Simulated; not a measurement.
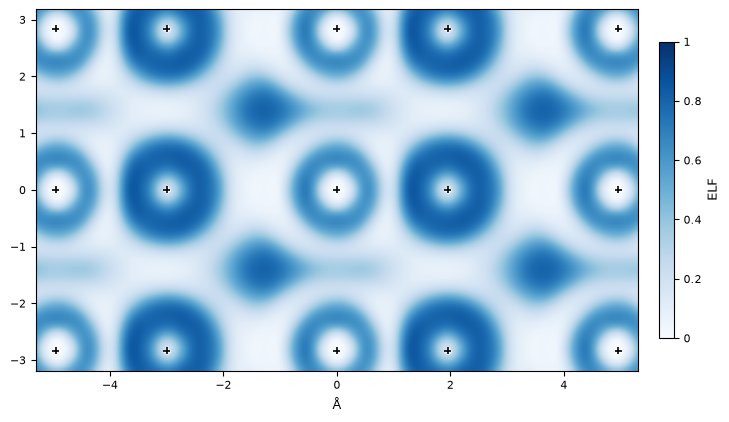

The ELF on a plane through atoms (crosses mark nuclei in the plane).

Level of theory: DFT PBEsol, scalar-relativistic, plane waves, PAW.

Candidates:
A. Te₂Mo, a = 3.50 Å, b = 3.50 Å, c = 13.70 Å, α = 90.00°, β = 90.00°, γ = 120.00°. Space group P6₃/mmc; computed without spin polarisation.
B. TiO, a = 4.96 Å, b = 4.96 Å, c = 2.84 Å, α = 90.00°, β = 90.00°, γ = 120.00°. Space group P-62m; a cell that goes back to a database of computed crystals (as listed there, or changed since), not necessarily the ambient phase; computed without spin polarisation.

> Which system is this?

Candidate B: TiO on the (010) plane of the conventional cell, which holds Ti and O. Ti–O (1.96 Å): the ELF peaks at about 0.85 in the valence shell of O, 0.6 Å from its nucleus, and is about 0.20 at the midpoint; no shared electron pair shows on this line. Ti–Ti (2.84 Å): the ELF is about 0.35 at the midpoint.

Wall time of the runs with 6 atoms in the input: PBEsol single point, 58 s on 2 threads of Arm Neoverse V2; PBEsol cell relaxation, 3.7 min on one thread of Arm Neoverse V1. Each time covers all that its run computed. The hosts were shared, and the program was a development build.
